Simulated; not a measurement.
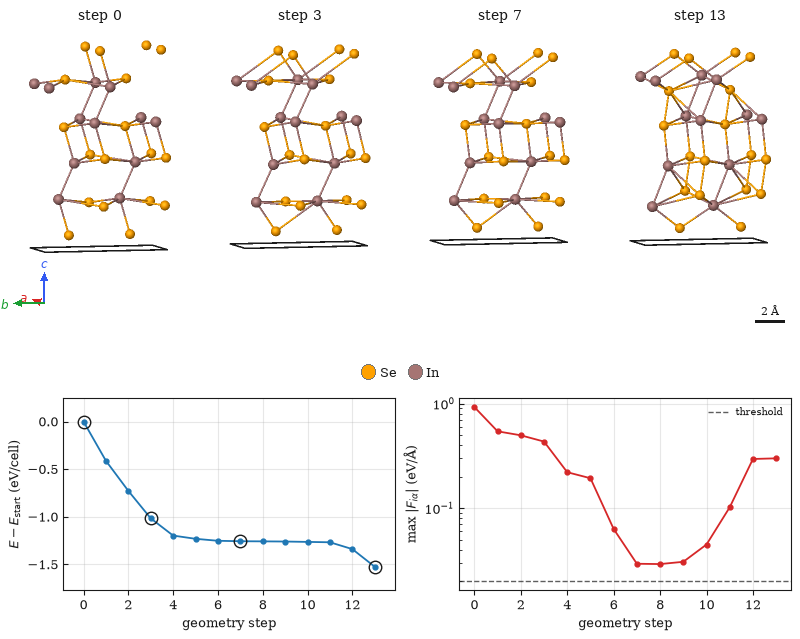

Frames of a relaxation of a slab of composition In$_{2}$Se$_{3}$ (cut from the C2/m phase), marked on the history of the run. A ball-and-stick model of the 1 × 2 repeat of the cell, outlined in the plane, without the vacuum, seen from a free direction.

Case: (1 0 0) slab, atoms relaxed. The slab is the (1 0 0) face of InSe.

Method: DFT PBE+D3(BJ), scalar-relativistic, plane waves, PAW. Set-up: plane-wave cutoff 420 eV; k-point mesh 8 × 8 × 1; occupations gaussian; smearing width 0.05 eV; no spin polarisation; dipole correction; atoms relaxed in a fixed cell; force threshold 0.02 eV/Å; at most 60 steps.

> Describe the path.

The run was cut off at its time limit before the relaxation converged, so the last structure is only a point on the way. The largest moves relative to the layer's centre, 0.95 Å, are those of Se atoms. Largest moves by element: Se 0.95 Å, In 0.68 Å. The cell stays as it was. Near-neighbour distances that change, for instance: In–Se 4.543 → 2.931 Å, Se–Se 3.402 → 2.484 Å, In–Se 3.978 → 3.372 Å, In–Se 3.488 → 3.155 Å. New near contacts form: In–Se (4.54 → 2.93 Å), Se–Se (3.40 → 2.48 Å). Among the angles between lasting bonds that change: Se–In–Se 91.7° → 130.5°, Se–In–Se 91.7° → 130.5°, In–In–Se 139.6° → 105.8°. The energy falls by 1.524 eV per cell of the calculation in 13 geometry steps. Largest force component: 0.93 eV/Å at the start, 0.3 eV/Å at the end. Cost: 39 min on 1 thread of Intel(R) Xeon(R) Platinum 8259CL CPU @ 2.50GHz (Skylake/Cascade Lake), with other jobs on the host, peak memory 1.2 GiB. From step 0 to 3: Se atoms move most (0.58 Å), energy −1.016 eV per cell of the calculation. From step 3 to 7: In atoms move most (0.28 Å), energy −0.240 eV per cell of the calculation. From step 7 to 13: Se atoms move most (0.56 Å), energy −0.268 eV per cell of the calculation.

| step | E − E(0), meV/atom | largest force component, eV/Å |
| --- | --- | --- |
| 0 | 0.00 | 0.9282 |
| 1 | -41.23 | 0.5439 |
| 2 | -72.77 | 0.4982 |
| 3 | -101.61 | 0.4340 |
| 4 | -119.68 | 0.2210 |
| 5 | -123.06 | 0.1935 |
| 6 | -125.14 | 0.0633 |
| 7 | -125.60 | 0.0294 |
| 8 | -125.74 | 0.0292 |
| 9 | -125.92 | 0.0307 |
| 10 | -126.32 | 0.0449 |
| 11 | -126.71 | 0.1021 |
| 12 | -133.87 | 0.2957 |
| 13 | -152.39 | 0.3000 |
